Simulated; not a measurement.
System: Y, space group P6_3/mmc (No. 194).

Structure:
```
Y
1.0
     3.65150    0.00000    0.00000
    -1.82575    3.16229    0.00000
     0.00000    0.00000    5.74740
Y
2
Direct
  0.33333 0.66667 0.25000
  0.66667 0.33333 0.75000
```

How it was computed, with an electronic-structure code: periodic Kohn-Sham DFT of a crystal at fixed atoms, scaled to the stated factor times the given cell; pressure positive in compression. Level: LDA.

```tsv
setting	value
method	frozen-core PAW
relativity	scalar
k mesh	12×12×7
occupations	Fermi–Dirac
smearing width	0.08 eV
wave cutoff	420 eV
PAW set	soft_2
```

V(given) is 33.18 Å³/atom.

Predict the pressure against V/V(given). The V/V(given) takes the values 0.94, 0.98, 1.00, 1.01, 1.04.

The pressure falls from −1.677 GPa at V/V(given) 0.94 to −5.108 GPa at 1.04.

| V/V(given) | pressure (GPa) |
| --- | --- |
| 0.94 | −1.677 |
| 0.98 | −3.229 |
| 1.00 | −3.911 |
| 1.01 | −4.230 |
| 1.04 | −5.108 |

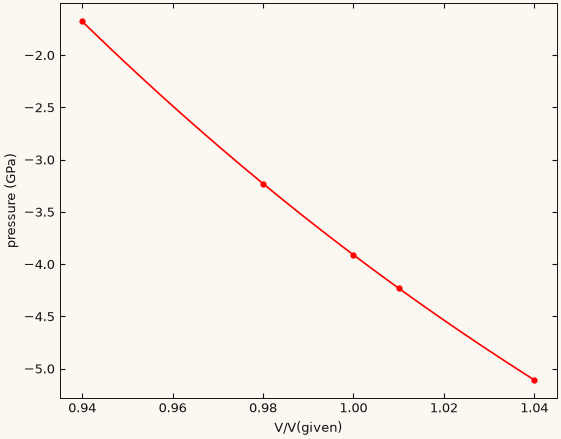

Keep in mind: PAW files made with PBE; no gap: field gradients move with the k mesh; the volumes run don't bracket the minimum of the energy, so any equilibrium value is extrapolated; the atomic fractions, and in a volume scan the shape, are frozen while scaling, which makes layered, chain and framework solids too stiff.

Time and hardware: 5 timed runs behind this (inputs of 2 atoms) took 4 to 17 s of wall time each (median 5.3 s), on one thread of Arm Neoverse V1 or Arm Neoverse V2. Launch command: `dft run input.yaml --threads 1 --pin off --max-ram 3072MiB --backend cpu --events-out ev --progress --plain --runs-dir out`. The hosts were shared with other jobs. The program was a development build.
